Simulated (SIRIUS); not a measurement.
**Energy of CdS along an even scaling of the cell**

System: CdS (P3m1, 2 atoms in the cell).
Method: Kohn-Sham DFT of a periodic cell, PBEsol, dojo-sr-pbesol-0.4.1-standard, no spin polarisation (SIRIUS 7.12.0).

The 7 runs differ only in the geometry, by an even scaling of the cell at fixed fractional positions. The structure derives from a Materials Project entry.

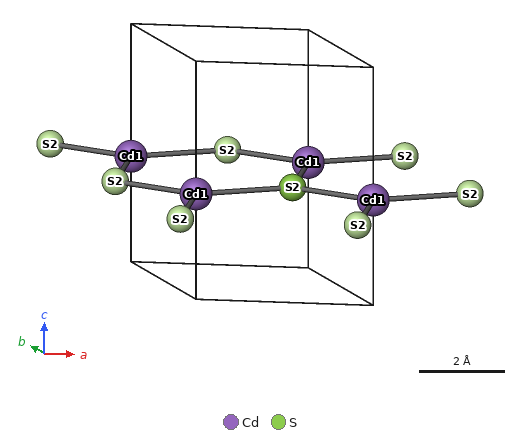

Figure 1. The structure of run 4 (ball-and-stick view of the cell of the calculation, seen slightly off an axis; neighbours outside the cell are drawn fainter; atoms are numbered from 1 in the order of the input). An atom can appear more than once, as a periodic image.

### Input of run 4
```
{
  "control": {
    "processing_unit": "cpu",
    "verbosity": 2,
    "num_bands_to_print": 21,
    "print_forces": true,
    "print_stress": true
  },
  "parameters": {
    "electronic_structure_method": "pseudopotential",
    "xc_functionals": ["XC_GGA_X_PBE_SOL", "XC_GGA_C_PBE_SOL"],
    "gk_cutoff": 10.1,
    "pw_cutoff": 20.2,
    "ngridk": [7, 7, 5],
    "shiftk": [0, 0, 0],
    "smearing": "fermi_dirac",
    "smearing_width": 0.0018374661,
    "num_bands": 21,
    "num_mag_dims": 0,
    "num_dft_iter": 100,
    "energy_tol": 1e-08,
    "density_tol": 1e-06
  },
  "iterative_solver": {
    "type": "davidson",
    "min_tolerance": 1e-10
  },
  "mixer": {
    "type": "anderson",
    "beta": 0.7,
    "max_history": 8
  },
  "settings": {
    "tol_ne": 1e-10,
    "pseudo_grid_cutoff": 6.5
  },
  "unit_cell": {
    "lattice_vectors": [
      [1.0, 0.0, 0.0],
      [-0.500000000012, 0.866025403789, 0.0],
      [0.0, 0.0, 1.36210794256]
    ],
    "lattice_vectors_scale": 8.0524434913,
    "atom_coordinate_units": "lattice",
    "atom_types": ["Cd", "S"],
    "atom_files": {
      "Cd": "Cd.json",
      "S": "S.json"
    },
    "atoms": {
      "Cd": [
        [0.0, 0.0, 0.44269192]
      ],
      "S": [
        [0.6666666667, 0.3333333333, 0.43430808]
      ]
    }
  }
}
```

Command:
```bash
upf_to_json Cd.upf
upf_to_json S.upf
OMP_NUM_THREADS=4 sirius.scf --input=sirius.json --output=out.json --task=0
```

Lattice vectors (Å) and fractional positions of run 4:
```
   4.261170    0.000000    0.000000
  -2.130585    3.690281    0.000000
   0.000000    0.000000    5.804173
Cd  0.000000  0.000000  0.442692
S   0.666667  0.333333  0.434308
```

Run 5 has the same physical settings and fractional positions; its lattice vectors (Å) are:
```
   4.289390    0.000000    0.000000
  -2.144695    3.714721    0.000000
   0.000000    0.000000    5.842612
```

### Results, with one run withheld

```csv
run,volume per atom (Å³),"free energy per atom, from the lowest run given (meV)",pressure (GPa),gap on the mesh (eV)
1,42.897,0.00,0.29,1.52
2,43.810,0.13,−0.37,1.49
3,44.722,3.83,−0.96,1.46
4,45.635,10.71,−1.49,1.42
5,46.548,?,?,?
6,47.460,32.66,−2.37,1.31
7,48.373,47.12,−2.74,1.23
```

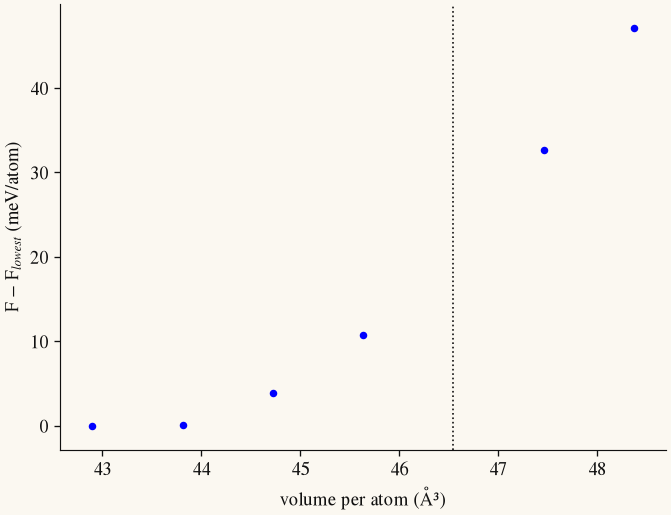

Figure 2. Free energy per atom of the runs given; the dotted line marks run 5.

What should run 5 give?

A cubic polynomial in V^(−2/3) (the Birch–Murnaghan form), fitted to the 6 runs given, misses them by at most 0.01 meV per atom. With x = V^(−2/3) − 0.07856 Å⁻², it reads F = 8.7835 − 7282 x + 1.4279e+06 x² + 5.4184e+06 x³ (meV per atom). At run 5 it gives 20.43 meV per atom, and the run itself gives 20.43. The slope of the fit gives a pressure −dF/dV of −1.93 GPa there, and the run prints −1.96 GPa. The fit has its minimum at 43.319 Å³ per atom, where V d²F/dV² gives 31.7 GPa. Cell shape and fractional positions are held, so this is the stiffness under even scaling; the relaxed bulk modulus wasn't computed and can be far lower in a crystal of layers, chains or molecules like this one. The gap on the mesh goes, without turning, from 1.52 eV in run 1 to 1.23 eV in run 7; run 5 has 1.38 eV. These are gaps of this functional on this mesh, which can miss the band edges; they aren't the measured gap.

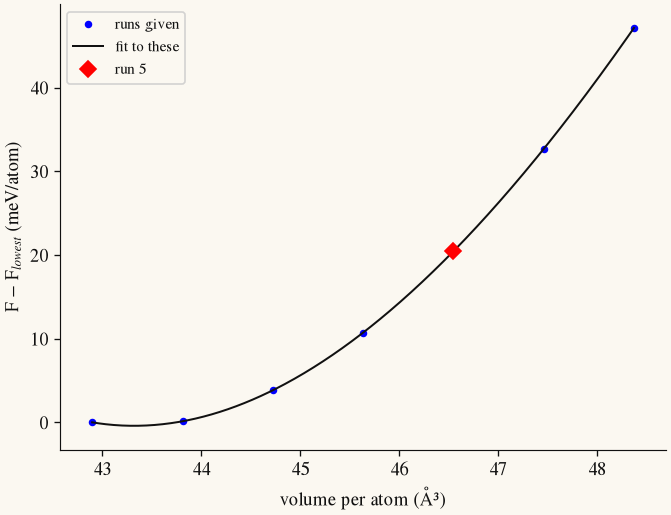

Figure 3. The fit and the withheld run.

### Some lines of the output (run 5)
```
[...]
[find] band gap (eV)                  :       1.38280849
[find] Efermi                         :       0.05429985
[find] Total energy                   :    -186.24657402 (Ha),    -372.49314804 (Ry)
[find] Free energy (E-TS)             :    -186.24657402 (Ha),    -372.49314804 (Ry)
[find] band gap (eV)                  :       1.38282181
[find] Efermi                         :       0.05429962
[find] Free energy (E-TS)             :    -186.24657402 (Ha),    -372.49314805 (Ry)
[find] band gap (eV)                  :       1.38282377
[find] Efermi                         :       0.05429946
[find] Total energy                   :    -186.24657402 (Ha),    -372.49314805 (Ry)
[find] Free energy (E-TS)             :    -186.24657403 (Ha),    -372.49314805 (Ry)
[find] band gap (eV)                  :       1.38280906
[find] band gap (eV)                  :       1.38280799
[find] Efermi                         :       0.05429988
```

Time and hardware: 7 timed runs behind this (PBEsol single point; inputs of 2 atoms) took 2.5 to 3.3 min of wall time each (median 2.7 min), on 4 threads of Intel Xeon at 2.5 GHz (Skylake/Cascade Lake). The hosts were shared with other jobs, which can slow a run.
